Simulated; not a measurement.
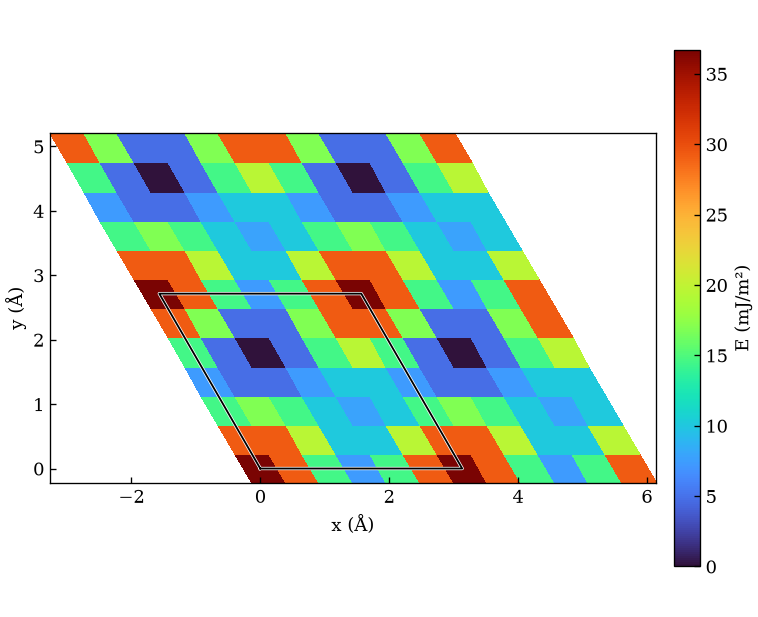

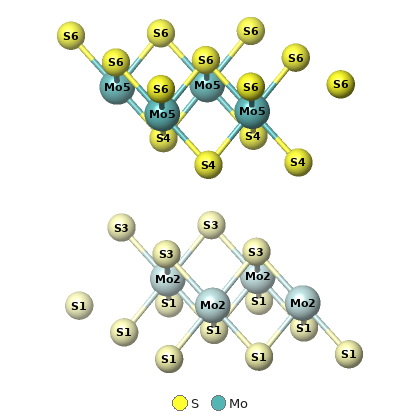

Energy landscape of a bilayer of two MoS₂ sheets (1T type) (6 atoms in the cell). The upper layer of a bilayer is slid over the lower one; relaxed at each slide: nothing; the origin of the map has S4 above S3; the distance between the facing planes is held at 3.64 Å. Places are given modulo a cell vector. The map is drawn in real space over the plane of the slide. The grid has 6 × 6 points; 10 points were computed and 26 follow by symmetry. All energies are given in mJ/m² relative to the lowest grid point. At a held distance the lowest stacking need not be the one that binds best once the distance relaxes. These are results of DFT PBE+D3(BJ), scalar-relativistic, plane waves, PAW, not measurements. Settings: cutoff 420 eV, k-mesh 12×12×1, gaussian smearing 0.1 eV, no spin polarisation.

In the figure: one coloured cell a grid point, the outline of one cell of the 2 × 2 shown. The second picture is the structure at the lowest point; the lower layer is drawn fainter.

**What does the map say about the system?**

The lowest grid point is at (2/6, 4/6) of the cell vectors. The highest grid point, (0/6, 0/6) of the cell vectors, lies 36.7 mJ/m² above the lowest. Facing atoms of the upper layer at the lowest point: S above Mo of a deeper plane, the Mo behind them above S; at the highest: S above S, the Mo behind them above S.

The input of one point:

```yaml
crystal:
  lattice:
    - [3.1346592718, 0.0, 0.0]
    - [-1.5673296359, 2.7146945616, 0.0]
    - [0.0, 0.0, 23.9375765674]
  atoms:
    - { symbol: S, position: [0.0, 0.0, 0.1879889548] }
    - { symbol: Mo, position: [0.6666666667, 0.3333333333, 0.2552219154] }
    - { symbol: S, position: [0.3333333333, 0.6666666667, 0.322454876] }
    - { symbol: S, position: [0.6666666667, 1.3333333333, 0.4745170528] }
    - { symbol: Mo, position: [1.3333333333, 1.6666666667, 0.5417500134] }
    - { symbol: S, position: [1.0, 2.0, 0.608982974] }
basis:
  ecutwfc: 420
kpoints:
  mp_grid: { grid: [12, 12, 1] }
hamiltonian:
  xc: pbe
  pseudopotentials: { kind: paw, paw: { folder: soft_1 } }
  dispersion: d3bj
scf:
  occupations: { method: gaussian, width: 0.1 }
output:
  forces: true
  eigenvalues: true
efield:
  axis: 3
  dipole_correction: true
  ramp_width: 0.04
```

The whole map (10 points run) took 3.5 min on 1 thread of Intel(R) Xeon(R) Platinum 8488C (Sapphire Rapids), on a shared host.
